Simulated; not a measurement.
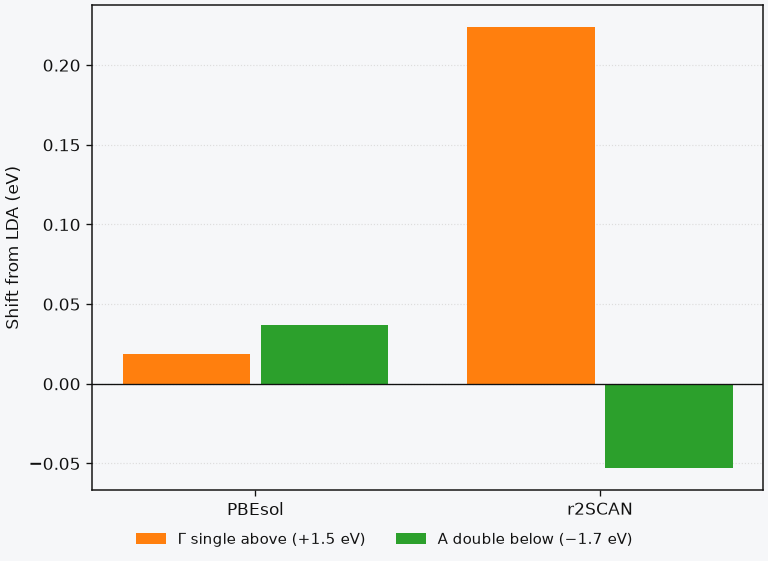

Levels near the Fermi level of Cu3Ge, space group P-6m2, 4 atoms in the cell (a = 2.728 Å, c = 8.269 Å (hexagonal axes)), a metal, by three methods on one cell, as shifts from LDA. Each level is counted from the Fermi level of its run and named by k point, degeneracy (spin aside) and side; the legend gives its LDA energy. The cell is at −10 GPa in LDA.

Which method departs most from LDA, and how?

r2SCAN: it moves Γ single above by +0.22 eV and A double below by −0.05 eV. At these levels the other method stays within 0.04 eV of LDA.

| method | Γ single above (eV) | A double below (eV) |
| --- | --- | --- |
| LDA | 1.48 | −1.71 |
| PBEsol | 1.50 | −1.68 |
| r2SCAN | 1.70 | −1.76 |

Settings. LDA: all-electron LAPW, 11×11×4 k mesh, Fermi-Dirac smearing of 0.05 eV. PBEsol: all-electron LAPW, 11×11×4 k mesh, Fermi-Dirac smearing of 0.05 eV. r2SCAN: all-electron LAPW, 11×11×4 k mesh, Fermi-Dirac smearing of 0.05 eV. No run carries moments or holds spin-orbit coupling.

The cell comes from a database of computed structures, and whether it is the stable form of this composition wasn't checked. The Fermi levels are those of this mesh and smearing.

Wall times with 4 atoms in the input: PBEsol band structure, 98 s; LDA band structure, 1.7 min; r2SCAN band structure, 1.8 min. They ran on 2 threads of Intel Xeon at 2.5 GHz (Skylake/Cascade Lake). This isn't a like-for-like benchmark. The hosts were shared with other jobs. The program was a development build.
